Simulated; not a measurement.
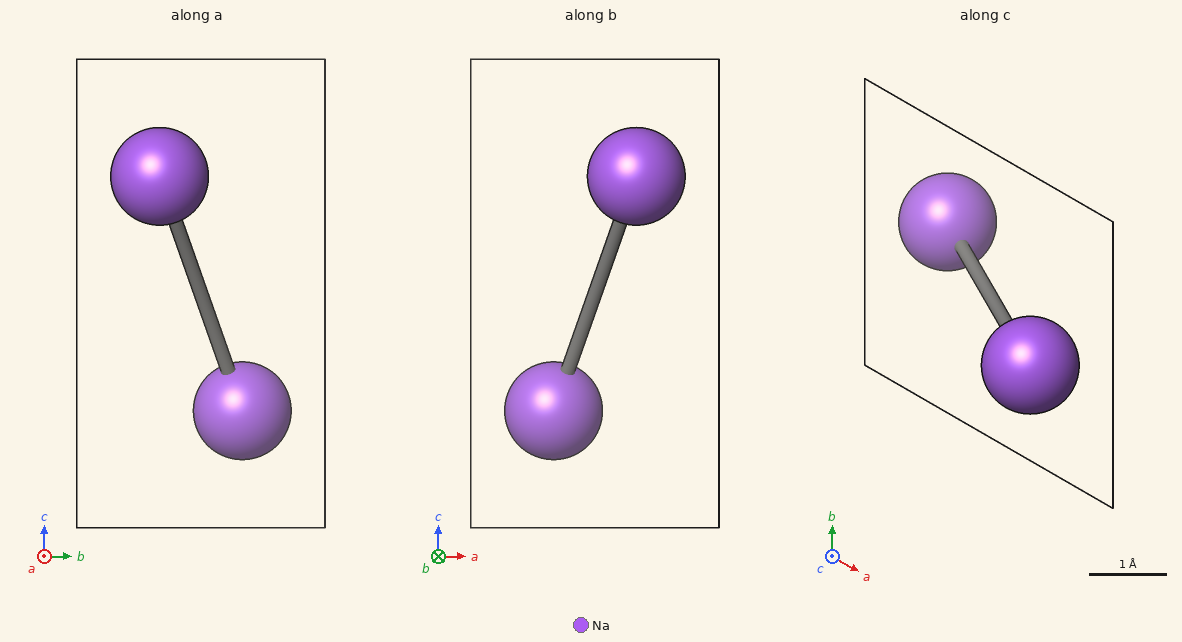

Drawn in the ball-and-stick manner and seen along the a axis, along the b axis and along the c axis. The wireframe shows the conventional unit cell.

Size of the cell: a = 3.76 Å, b = 3.76 Å, c = 6.16 Å, α = 90.00°, β = 90.00°, γ = 120.00°.

Bonding distances used: Na–Na up to 4.05 Å (cut-off distances).

Question: How many atoms belong to the cell?

Answer: 2 (sodium), counting shared atoms by their share.

Question: Which of the 230 space groups is it?

Answer: P6_3/mmc (No. 194), with Na on 2c.

Question: What structure family is shown?

Answer: Hexagonal close-packed (Mg type).

Question: How far does the bonding extend?

Answer: The bonds build a three-dimensional framework.

The structure comes from a structure listed in the Materials Project. A relaxation with DFT r2SCAN, scalar-relativistic, plane waves, PAW gave the geometry drawn.

The r2SCAN cell relaxation behind this (2 atoms in its input) took 68 s of wall time on 2 threads (processor not recorded). The program was a development build.
